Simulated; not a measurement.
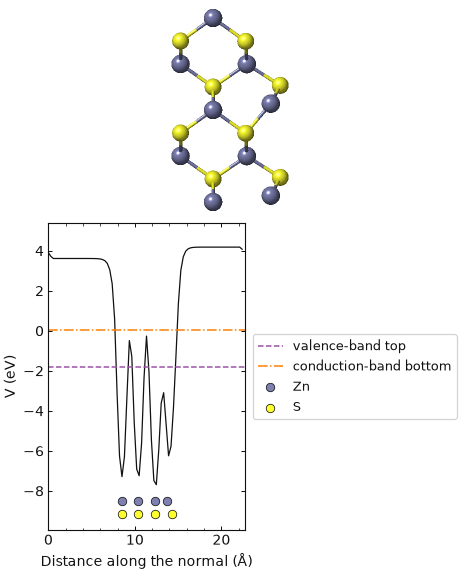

Plane-averaged electrostatic potential energy of an electron across the slab; circles at the bottom mark the heights of the atoms (positions after relaxation). The structure is drawn too.

Structure: a (110) slab cut from ZnS (F-43m), ended by ZnS planes, 8 atoms in the cell.

Method: DFT PBEsol, scalar-relativistic, plane waves, PAW, no spin polarisation, 7×5×1 k mesh, 420 eV cutoff, Gaussian smearing of 0.05 eV.

> What are the ionisation potential and the electron affinity of the slab?

From the vacuum level at the right face the ionisation potential is 5.97 eV and the electron affinity 4.13 eV; at the left face they are 5.40 and 3.56 eV. The slab's gap, their difference before rounding, is 1.84 eV.

> How thick are slab and vacuum?

The outermost atoms are 5.8 Å apart, which leaves 16.9 Å of vacuum in a cell 22.7 Å high.

> Do the two faces differ, and what does that say about the slab's dipole?

The vacuum level is 0.57 eV higher at the right than at the left, so the slab carries a dipole along its normal; the ramp in the vacuum, at or near the edge of the plot, is the dipole correction that keeps each side flat. Atoms held fixed in the relaxation can make the faces differ, or add to their difference.

A run of the PBEsol relaxation behind this (8 atoms in its input) took 16 s of wall time on 4 threads of Intel Xeon 6975P-C (Granite Rapids), with a peak memory of 0.93 GiB. The command was `dft run input.yaml --threads 4 --pin off --max-ram 10240MiB --backend cpu --events-out ev --progress --plain --runs-dir out`. The host was shared with other jobs. The program was a development build.
